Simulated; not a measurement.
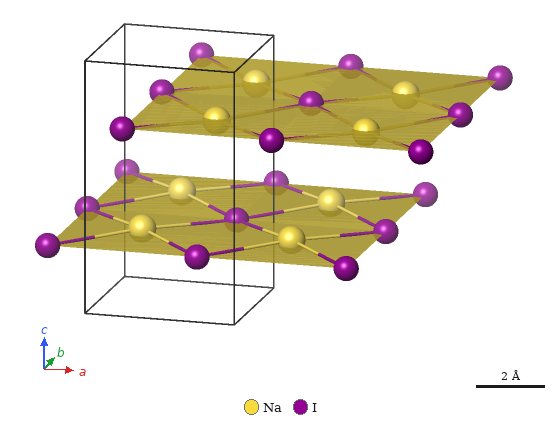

This is a symmetric starting cell of NaI. A polyhedral model of the cell of the calculation, repeated 2 × 2 × 1 with one cell outlined, seen slightly off an axis.

These are results of DFT PBEsol, scalar-relativistic, plane waves, PAW, not measurements. Set-up: plane-wave cutoff 420 eV; k-point mesh 6 × 6 × 4; occupations gaussian; smearing width 0.02 eV; no spin polarisation.

Change: The cell is strained by +3.8 % along a, +1.3 % along b, +0.3 % along c (volume +5.3 %) and atoms are displaced by up to 0.08 Å (root mean square over those that move 0.06 Å) relative to the cell. No relaxation follows. The starting cell wasn't computed here and needn't be at equilibrium, so the pressure needn't be due to the change alone.

### Predict the response.

The pressure is −1.3 GPa (not all of it need come from the change, since the unchanged cell can be under pressure at this level too). The principal stresses (compression positive) are −0.7 GPa along c, −1.5 GPa along b, −1.8 GPa along a. The largest forces, 0.14 eV/Å, act on 2 I atoms of the calculation's cell. The forces point straight back along the displacements (cosine −0.99). Some distances before and after: I–Na 3.149 → 3.238 Å. The space group stays Pmma (No. 51).

Drawn alike, the variant:

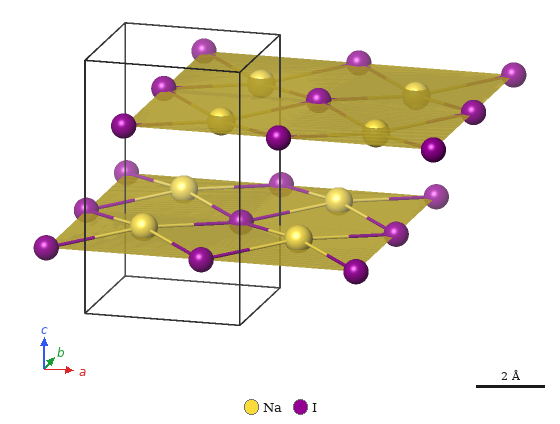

The PBEsol single point behind this (4 atoms in its input) needed 5.5 s of wall time on one thread (processor not recorded). Command: `dft run input.yaml --threads 1 --pin off --max-ram 1331MiB --backend cpu --events-out ev --progress --plain --runs-dir out`. The program was a development build.
